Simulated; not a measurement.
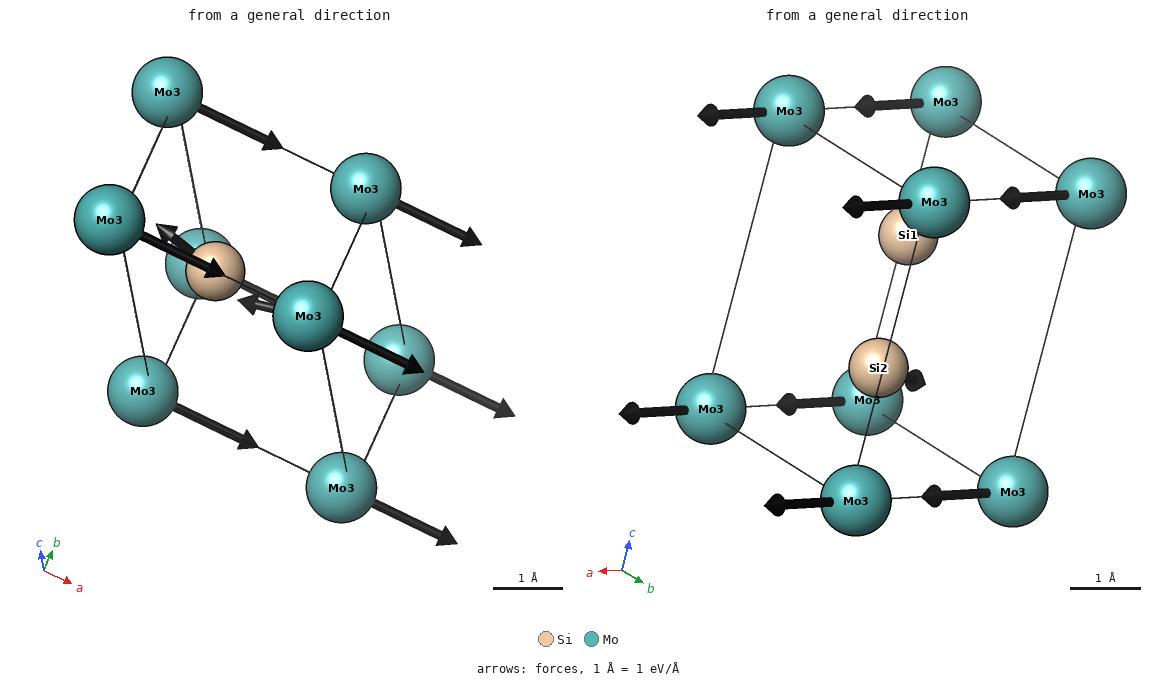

Structure drawing (spheres-only), viewed from two general directions. Thin lines show the cell (the run's own, in a reduced setting), with boundary atoms drawn in all their periodic places. The arrows are the computed forces on the atoms.

System: Si2Mo. The calculation used DFT PBEsol, scalar-relativistic, plane waves, PAW, with a basis cut at 420 eV, k-points about 0.17 Å⁻¹ apart, Gaussian smearing of 0.1 eV, no spin polarisation.

**Is the structure at rest?**

No. The atoms still feel forces of up to about 1.4 eV/Å, far above a usual threshold of 0.01 to 0.03 eV/Å.

**On which atom is the force largest?**

Mo3, about 1.4 eV/Å.

**How big are the forces on each element on average?**

Mean magnitudes: about Si 0.72 eV/Å, Mo 1.4 eV/Å.

It goes back to a structure as deposited in the Crystallography Open Database. The cell was then strained or its atoms displaced on purpose. It was run through an electronic-structure code as a DFT input.

Cost: the PBEsol single point behind this (3 atoms in its input) took 99 s on one thread (processor not recorded). Launch command: `dft run input.yaml --threads 1 --pin off --max-ram 1331MiB --backend cpu --events-out ev --progress --plain --runs-dir out`. The program was a development build.
